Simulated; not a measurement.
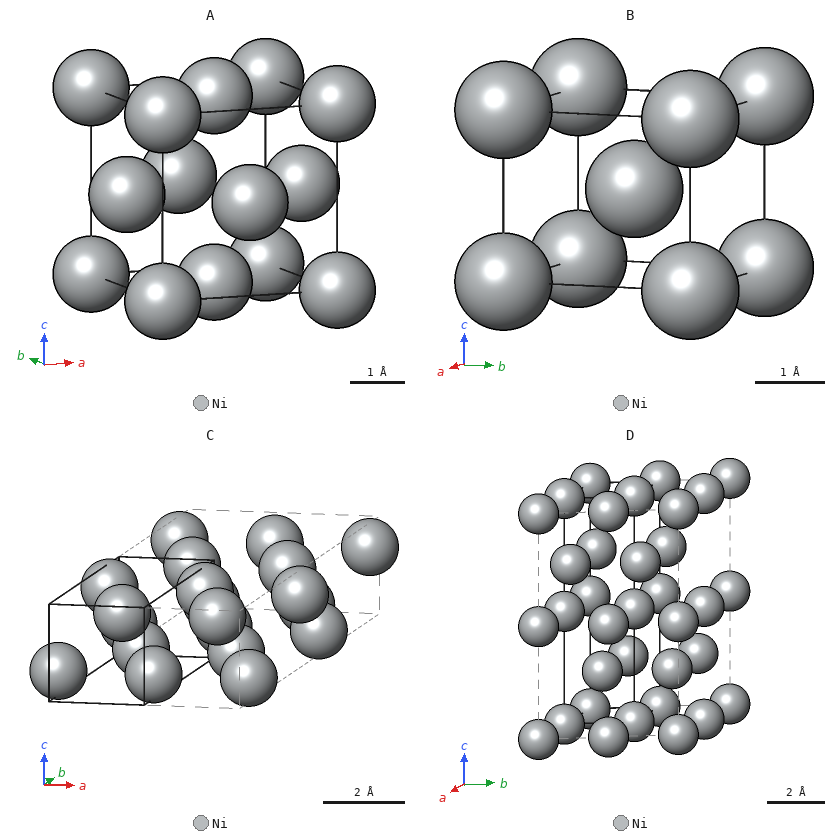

Four structures of Ni, each relaxed to rest (conventional cells in solid outline, small ones repeated, each panel with its own scale). Method: DFT PBE, scalar-relativistic, plane waves, PAW, with collinear spins.

Give the type and space group of each panel.

A: face-centred cubic (Cu type), Fm-3m; B: 2 atoms a cell on a body-centred tetragonal lattice, I4/mmm; C: 4 atoms a cell on a base-centred orthorhombic lattice, Cmcm; D: double hexagonal close-packed (α-La type), P6_3/mmc.

Rank them by energy, lowest first.

A, then D (+14 meV/atom), B (+80 meV/atom) and C (+208 meV/atom), energies at zero smearing.

Collect the results in a table.

| panel | structure | E − E(lowest) (meV/atom) | volume (Å³/atom) | gap (eV) |
| --- | --- | --- | --- | --- |
| A | Fm-3m | 0 | 10.9 | metal |
| D | P6_3/mmc | 14 | 10.9 | metal |
| B | I4/mmm | 80 | 11.0 | metal |
| C | Cmcm | 208 | 11.5 | metal |

Some of these may be structure types tried for this composition rather than known phases, and the most stable form need not be among them. Gaps are taken on the k-mesh, the band path or extra points of each run.

Timing: 4 timed runs behind this (PBE cell relaxation) needed 12 s to 11 min of wall time each, on 1 to 2 threads of Arm Neoverse V1 or Intel Xeon Platinum 8259CL (Skylake/Cascade Lake), where recorded. Some hosts were shared, so the times are rough. The program was a development build.
